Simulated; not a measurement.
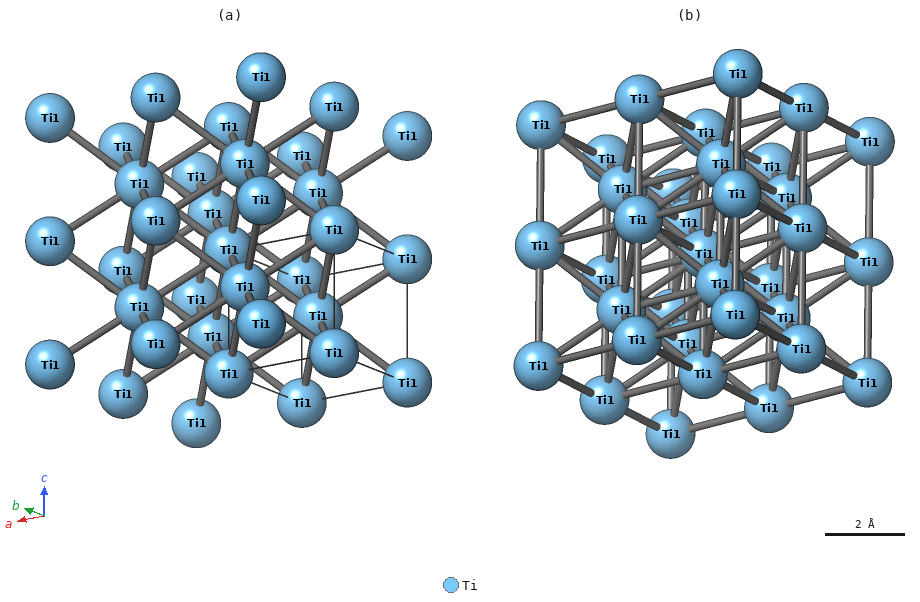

Left: a symmetric starting cell of Ti. Right: the same structure after one change, at the same scale. The picture is a ball-and-stick view of the conventional cell (2 times the calculation's cell), repeated 2 × 2 × 2 with one cell outlined, seen from a free direction. Lengths and directions refer to the drawn axes.

All numbers below come from DFT PBEsol, scalar-relativistic, plane waves, PAW. Set-up: plane-wave cutoff 420 eV; k-point mesh 18 × 18 × 18; occupations gaussian; smearing width 0.1 eV; no spin polarisation.

> What was changed?

The cell is strained by +4.0 % along [1 −1 −1] and −8.0 % across it (volume −11.8 %), the atoms keeping their fractional coordinates. No relaxation follows. The starting cell wasn't computed here and needn't be at equilibrium, so the pressure needn't be due to the change alone.

> What does the change do?

The pressure is 7.2 GPa (not all of it need come from the change, since the unchanged cell can be under pressure at this level too). The principal stresses (compression positive) are −1.5 GPa along [1 −1 −1] and 11.5 GPa across it. All forces vanish by symmetry. Near-neighbour distances before and after: Ti–Ti 2.842 → 2.656 to 2.957 Å, Ti–Ti 3.282 → 3.158 Å. The space group (tolerance 0.01 Å) goes from Im-3m (No. 229) to R-3m (No. 166).

The PBEsol single point behind this took 4.7 s on one thread (processor not recorded). The program was a development build.
